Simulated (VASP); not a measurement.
Optical-spectrum calculation of Cd (part 1 of 3)

The run: optical-spectrum calculation of Cd (P-1, 1 atom in the cell). Method and program: Kohn-Sham DFT of a periodic cell, TPSS with D3, VASP PAW PBE potentials, recommended, no spin polarisation (VASP 6.6.1).

The structure derives from a Materials Project entry. It belongs to a series of runs on one base structure; here: cell strained at random at fixed volume.

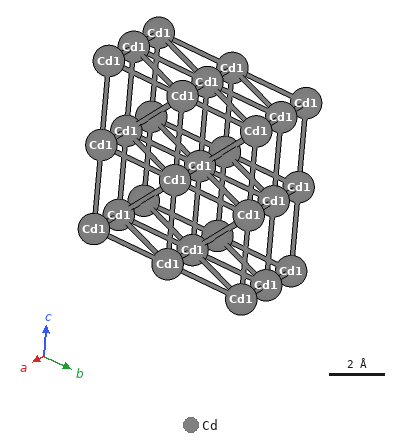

**Figure 1.** The input geometry (ball-and-stick view of the cell of the calculation, repeated 2 × 2 × 2, seen slightly off an axis; atoms are numbered from 1 in the order of the input).

Key numbers:

- outcome: converged
- space group (tolerance 0.01 Å): P-1 (2)
- electrons treated: 12
- free energy: −9.4228 eV
- dispersion energy: −0.4447 eV
- Fermi energy of the self-consistent step: 2.595 eV
- gap on the k-point mesh: none (metallic)
- pressure: −3.25 GPa
- largest force (length of the vector): under 0.001 eV/Å
- hardware: 1 thread of Intel Xeon (Granite Rapids), 360 GiB of memory available, shared host
- wall time: 7.2 min
- peak memory: 0.51 GiB

INCAR:
```
ALGO = Normal
CSHIFT = 0.05
EDIFF = 1E-7
ENCUT = 520
ISIF = 2
ISMEAR = 1
IVDW = 11
LASPH = T
LCHARG = F
LMIXTAU = T
LOPTICS = T
LREAL = F
LWAVE = F
METAGGA = TPSS
NBANDS = 30
NEDOS = 1000
NELM = 80
PREC = Accurate
SIGMA = 0.1
```

KPOINTS:
```
k-points
0
Gamma
  10 10 10
```

POSCAR:
```
Cd
1.0
   -1.8218860000      1.8458430000      1.7343010000
    1.7851110000     -1.8297980000      1.6814810000
    1.8285940000      1.8365060000     -1.7182560000
Cd
1
Direct
    0.0000000000      0.0000000000      0.0000000000
```

Run as:
```bash
cat potpaw_PBE.64/Cd/POTCAR > POTCAR
mpirun -np 1 vasp_std > vasp.out
```

OSZICAR:
```
N       E                     dE             d eps       ncg     rms          rms(c)
DAV:   1     0.121565656613E+03    0.12157E+03   -0.56753E+03 31206   0.454E+02
DAV:   2    -0.162663365535E+01   -0.12319E+03   -0.10836E+03 36014   0.170E+02
DAV:   3    -0.101173846621E+02   -0.84908E+01   -0.84139E+01 41490   0.475E+01
DAV:   4    -0.101694903280E+02   -0.52106E-01   -0.52076E-01 42034   0.407E+00
DAV:   5    -0.101697084326E+02   -0.21810E-03   -0.21805E-03 40542   0.276E-01    0.305E+00
DAV:   6    -0.887601628429E+01    0.12937E+01   -0.54784E+00 30420   0.132E+01    0.284E+00
DAV:   7    -0.848214552254E+01    0.39387E+00   -0.32512E-01 31872   0.314E+00    0.228E+00
DAV:   8    -0.861365325175E+01   -0.13151E+00   -0.47952E-01 33692   0.422E+00    0.105E+00
DAV:   9    -0.896355222089E+01   -0.34990E+00   -0.17535E-01 35092   0.242E+00    0.348E-01
DAV:  10    -0.897835906310E+01   -0.14807E-01   -0.45204E-03 35326   0.297E-01    0.339E-01
DAV:  11    -0.897812805779E+01    0.23101E-03   -0.36391E-05 37000   0.364E-02    0.285E-01
DAV:  12    -0.897799694760E+01    0.13111E-03   -0.13876E-03 37348   0.240E-01    0.603E-02
DAV:  13    -0.897804692373E+01   -0.49976E-04   -0.19792E-04 34182   0.670E-02    0.775E-03
DAV:  14    -0.897809800947E+01   -0.51086E-04   -0.17271E-05 34874   0.159E-02    0.927E-03
DAV:  15    -0.897809852958E+01   -0.52011E-06   -0.18429E-06 36118   0.686E-03    0.688E-04
DAV:  16    -0.897809859279E+01   -0.63216E-07   -0.10804E-07 35988   0.139E-03
   1 F= -.94227799E+01 E0= -.94228520E+01  d E =0.216300E-03
 imaginary and real dielectric function
```

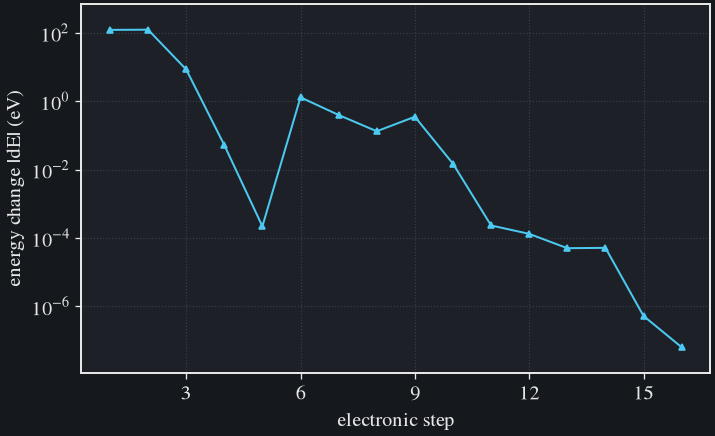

**Figure 2.** Convergence of the self-consistent field: energy change |dE| against the electronic step. It takes 16 electronic steps. The density is held fixed in the first few steps, and dE rises again when its update begins.

Parts of OUTCAR:
```
EDIFF = 1E-7
   ENCUT = 520
   ISIF = 2
   ISMEAR = 1
   IVDW = 11
   LASPH = T
   LREAL = F
   METAGGA = TPSS
   NELM = 80
   PREC = Accurate
 IVDW          = 11
 VDW_S6        =  1.00000000  s6, scaling of the dipole-dipole dispersion
 VDW_S8        =  1.10500002  s8, scaling of the dipole-quadrupole dispersion
 VDW_RADIUS    = 50.20216178  two-body interaction cutoff (in Angstroms)
 VDW_CNRADIUS  = 21.16708996  CN, coordination number cutoff (in Angstroms)

 ion  position               nearest neighbor table
   1  0.000  0.000  0.000-

  LATTYP: Found a triclinic cell.
 ALAT       =     3.0861229815
 B/A-ratio  =     1.1932091132
 C/A-ratio  =     1.1710156606
 COS(alpha) =     0.0036333531
 COS(beta)  =     0.5760910317
 COS(gamma) =     0.6037319018

  Lattice vectors:

 A1 = (  -1.7918190000,  -1.8525510000,  -1.6975260000)
 A2 = (  -0.0067080000,  -3.6823490000,  -0.0160450000)
 A3 = (  -3.6137050000,  -0.0067080000,   0.0367750000)

Analysis of symmetry for initial positions (statically):
=====================================================================
 Subroutine PRICEL returns:
 Original cell was already a primitive cell.

 Routine SETGRP: Setting up the symmetry group for a
 triclinic supercell.

 Subroutine GETGRP returns: Found  2 space group operations
 (whereof  2 operations were pure point group operations)
 out of a pool of  2 trial point group operations.

The static configuration has the point symmetry S_2 .

Analysis of symmetry for dynamics (positions and initial velocities):
=====================================================================
 Subroutine PRICEL returns:
 Original cell was already a primitive cell.

 Routine SETGRP: Setting up the symmetry group for a
 triclinic supercell.

 Subroutine GETGRP returns: Found  2 space group operations
 (whereof  2 operations were pure point group operations)
 out of a pool of  2 trial point group operations.

The dynamic configuration has the point symmetry S_2 .

 Subroutine INISYM returns: Found  2 space group operations
 (whereof  2 operations are pure point group operations),
 and found     1 'primitive' translations

----------------------------------------------------------------------------------------

                                     Primitive cell

  volume of cell :      22.7237

  direct lattice vectors                    reciprocal lattice vectors
    -1.821886000  1.845843000  1.734301000     0.002464887  0.270291082  0.291515625
     1.785111000 -1.829798000  1.681481000     0.279737647 -0.001798377  0.295778890
     1.828594000  1.836506000 -1.718256000     0.276238461  0.271055162  0.001700808

  length of vectors
     3.119968740  3.059764755  3.109487737     0.397548368  0.407113665  0.387016125

  position of ions in fractional coordinates (direct lattice)
     0.000000000  0.000000000  0.000000000

  ion indices of the primitive-cell ions
   primitive index   ion index
                 1           1

----------------------------------------------------------------------------------------

 KPOINTS: k-points

Automatic generation of k-mesh.
 Grid dimensions read from file:
 generate k-points for:   10   10   10

 Generating k-lattice:

  Cartesian coordinates                     Fractional coordinates (reciprocal lattice)
     0.000246489  0.027029108  0.029151563     0.100000000  0.000000000 -0.000000000
     0.027973765 -0.000179838  0.029577889     0.000000000  0.100000000 -0.000000000
     0.027623846  0.027105516  0.000170081    -0.000000000  0.000000000  0.100000000

  Length of vectors
     0.039754837  0.040711367  0.038701612

  Shift w.r.t. Gamma in fractional coordinates (k-lattice)
     0.000000000  0.000000000  0.000000000

 Subroutine IBZKPT returns following result:
 ===========================================

 Found    504 irreducible k-points:

 Following reciprocal coordinates:
            Coordinates               Weight
  0.000000  0.000000  0.000000      1.000000
  0.100000  0.000000  0.000000      2.000000
  0.200000  0.000000  0.000000      2.000000
  0.300000  0.000000  0.000000      2.000000
  0.400000  0.000000 -0.000000      2.000000
  0.500000  0.000000  0.000000      1.000000
  0.000000  0.100000  0.000000      2.000000
  0.100000  0.100000  0.000000      2.000000
  0.200000  0.100000  0.000000      2.000000
  0.300000  0.100000  0.000000      2.000000
  0.400000  0.100000  0.000000      2.000000
  0.500000  0.100000  0.000000      2.000000
 -0.400000  0.100000 -0.000000      2.000000
 -0.300000  0.100000  0.000000      2.000000
 -0.200000  0.100000 -0.000000      2.000000
 -0.100000  0.100000  0.000000      2.000000
  0.000000  0.200000  0.000000      2.000000
  0.100000  0.200000  0.000000      2.000000
  0.200000  0.200000  0.000000      2.000000
  0.300000  0.200000  0.000000      2.000000
  0.400000  0.200000  0.000000      2.000000
  0.500000  0.200000  0.000000      2.000000
 -0.400000  0.200000  0.000000      2.000000
 -0.300000  0.200000 -0.000000      2.000000
 [... further k-points ...]
   k-points           NKPTS =    504   k-points in BZ     NKDIM =    504   number of bands    NBANDS=     30
   number of dos      NEDOS =   1000   number of ions     NIONS =      1
   total plane-waves  NPLWV =  13824
   dimension x,y,z NGX =    24 NGY =   24 NGZ =   24
   dimension x,y,z NGXF=    48 NGYF=   48 NGZF=   48
   ions per type =               1
   NGX,Y,Z   is equivalent  to a cutoff of  12.79, 13.04, 12.83 a.u.
   NGXF,Y,Z  is equivalent  to a cutoff of  25.58, 26.08, 25.66 a.u.
 SYSTEM =  unknown system
   PREC   = accura    normal or accurate (medium, high low for compatibility)
   ISTART =      0    job   : 0-new  1-cont  2-samecut
   ICHARG =      2    charge: 1-file 2-atom 10-const
   ISPIN  =      1    spin polarized calculation?
   LNONCOLLINEAR =      F non collinear calculations
   LSORBIT =      F    spin-orbit coupling
   LASPH  =      T    aspherical Exc in radial PAW
   ENCUT  =  520.0 eV  38.22 Ry    6.18 a.u.   5.80  5.69  5.78*2*pi/ulx,y,z
   NELM   =     80;   NELMIN=  2; NELMDL= -5     # of ELM steps
   EDIFF  = 0.1E-06   stopping-criterion for ELM
   LREAL  =      F    real-space projection
   EDIFFG = 0.1E-05   stopping-criterion for IOM
   NSW    =      0    number of steps for IOM
   IBRION =     -1    ionic relax: 0-MD 1-quasi-New 2-CG
   NFREE  =      0    steps in history (QN), initial steepest desc. (CG)
   ISIF   =      2    stress and relaxation
   ISYM   =      2    0-nonsym 1-usesym 2-fastsym
   POTIM  = 0.5000    time-step for ionic-motion
   TEBEG  =    0.0;   TEEND  =   0.0 temperature during run
   PSTRESS=    0.0 pullay stress
   NELECT =      12.0000    total number of electrons
   NUPDOWN=      -1.0000    fix difference up-down
   EMIN   =  10.00;   EMAX   =-10.00  energy-range for DOS
   EFERMI =   0.00;   METHOD = LEGACY
   ISMEAR =     1;   SIGMA  =   0.10  broadening in eV -4-tet -1-fermi 0-gaus
   EFERMI_NEDOS =   21; number of points for ismear=-14 and -15
   IALGO  =     38    algorithm
   IMIX   =      4    mixing-type and parameters
     AMIX     =   0.40;   BMIX     =  1.00
     AMIX_MAG =   1.60;   BMIX_MAG =  1.00
  volume/ion in A,a.u.               =      22.72       153.35
  Fermi-wavevector in a.u.,A,eV,Ry     =   1.323250  2.500580 23.823682  1.750991
  Thomas-Fermi vector in A             =   2.452872
   LORBIT       =      0    0 simple, 1 ext, 2 COOP (PROOUT), +10 PAW based schemes
   METAGGA = TPSS    functional components
   LHFCALC =     F    Hartree Fock is set to
   AEXX    =    0.0000 exact exchange contribution
   IVDW    =    11    specifies the selected vdW correction
   LEPSILON=     F    determine dielectric tensor
   LRPA    =     F    only Hartree local field effects (RPA)
 non-spin polarized calculation
 Methfessel and Paxton  Order N= 1 SIGMA  =   0.10
  energy-cutoff  :      520.00
  volume of cell :       22.72
 maximum number of plane-waves:       622
   NGX = 11   NGY = 11   NGZ = 11

 number of electron      11.9999998 magnetization

 Free energy of the ion-electron system (eV)
  ---------------------------------------------------
  ext. energy  EPLUGINS =         0.00000000
  ---------------------------------------------------
  free energy    TOTEN  =        -8.97809859 eV

  energy without entropy =       -8.97831489  energy(sigma->0) =       -8.97817069

 E-fermi :   2.5947     XC(G=0): -11.0244     alpha+bet : -6.4733

 val. band max:        2.5717732074   @ k =   0.5000   0.4000   0.0000
 cond. band min:       2.5973236281   @ k =  -0.1000   0.3000   0.4000
 fundamental gap:      0.0255504207
 Fermi energy:         2.5947411719

 k-point     1 :       0.0000    0.0000    0.0000
  band No.  band energies     occupation
      1      -6.7252      2.00000
      2      -6.5777      2.00000
      3      -6.5579      2.00000
      4      -6.1116      2.00000
      5      -5.9888      2.00000
      6      -5.9684      2.00000
      7      16.9858      0.00000
      8      17.1547      0.00000
      9      18.2558      0.00000
     10      18.5413      0.00000
     11      18.8764      0.00000
     12      19.6814      0.00000
     13      20.3775      0.00000
     14      20.9736      0.00000
     15      21.1756      0.00000
     16      22.3384      0.00000
     17      22.8063      0.00000
     18      27.5686      0.00000

 k-point     2 :       0.1000    0.0000    0.0000
  band No.  band energies     occupation
      1      -6.7210      2.00000
      2      -6.5833      2.00000
      3      -6.5060      2.00000
      4      -6.1059      2.00000
      5      -5.9938      2.00000
      6      -5.7122      2.00000
      7      15.3739      0.00000
      8      16.2126      0.00000
      9      16.5215      0.00000
     10      17.5567      0.00000
     11      18.4558      0.00000
     12      18.9529      0.00000
     13      21.8707      0.00000
     14      22.0253      0.00000
     15      22.6589      0.00000
     16      24.0559      0.00000
     17      24.5523      0.00000
     18      28.8307      0.00000

 k-point     3 :       0.2000    0.0000    0.0000
  band No.  band energies     occupation
      1      -6.7755      2.00000
      2      -6.6599      2.00000
      3      -6.2955      2.00000
      4      -6.0942      2.00000
      5      -6.0236      2.00000
      6      -4.8483      2.00000
      7      11.3885      0.00000
      8      14.5599      0.00000
      9      15.0422      0.00000
     10      16.6324      0.00000
     11      17.3899      0.00000
     12      19.7540      0.00000
     13      23.1276      0.00000
     14      24.0768      0.00000
     15      25.0913      0.00000
     16      26.6271      0.00000
     17      27.7863      0.00000
     18      32.0077      0.00000

 k-point     4 :       0.3000    0.0000    0.0000
  band No.  band energies     occupation
      1      -6.8684      2.00000
      2      -6.8127      2.00000
      3      -6.0831      2.00000
      4      -6.0055      2.00000
      5      -5.9884      2.00000
      6      -3.4084      2.00000
      7       7.6009      0.00000
      8      13.0272      0.00000
      9      13.6299      0.00000
     10      16.0699      0.00000
     11      16.8035      0.00000
     12      21.0160      0.00000
     13      23.8813      0.00000
     14      26.7619      0.00000
     15      27.9102      0.00000
     16      29.5985      0.00000
     17      30.6019      0.00000
     18      31.6892      0.00000

 k-point     5 :       0.4000    0.0000   -0.0000
  band No.  band energies     occupation
      1      -6.9715      2.00000
      2      -6.9316      2.00000
      3      -6.0806      2.00000
      4      -5.9443      2.00000
      5      -5.7350      2.00000
      6      -1.4348      2.00000
      7       4.1951     -0.00000
      8      11.9652      0.00000
      9      12.7137      0.00000
     10      15.7583      0.00000
     11      16.5358      0.00000
     12      22.2339      0.00000
     13      24.8316      0.00000
     14      28.0617      0.00000
     15      29.8832      0.00000
     16      31.8554      0.00000
     17      32.1080      0.00000
     18      33.0010      0.00000

 [... the levels of 18 k-points are left out ...]

 k-point    24 :      -0.3000    0.2000   -0.0000
  band No.  band energies     occupation
      1      -6.7444      2.00000
      2      -6.6790      2.00000
      3      -6.2087      2.00000
      4      -6.1804      2.00000
      5      -6.0266      2.00000
      6      -4.0550      2.00000
      7       9.0784      0.00000
      8      12.3904      0.00000
      9      14.3077      0.00000
     10      17.6754      0.00000
     11      18.6881      0.00000
     12      20.4272      0.00000
     13      22.8308      0.00000
     14      24.9849      0.00000
     15      26.6230      0.00000
     16      28.5247      0.00000
     17      29.7352      0.00000
     18      30.3384      0.00000

 [... further k-points ...]

 [bands above 18 left out]

------------------------ aborting loop because EDIFF is reached ----------------------------------------

 Edisp (eV)   -0.44468

 E8    (eV) :    -0.2928

  FORCE on cell =-STRESS in cart. coord.  units (eV):
  Direction    XX          YY          ZZ          XY          YZ          ZX
  --------------------------------------------------------------------------------------
  -------------------------------------------------------------------------------------
  Total      -0.48451    -0.29543    -0.60099    -0.00656    -0.06151     0.03635
  in kB     -34.16129   -20.82973   -42.37414    -0.46233    -4.33704     2.56316
  external pressure =      -32.46 kB  Pullay stress =        0.00 kB

 VOLUME and BASIS-vectors are now :
```
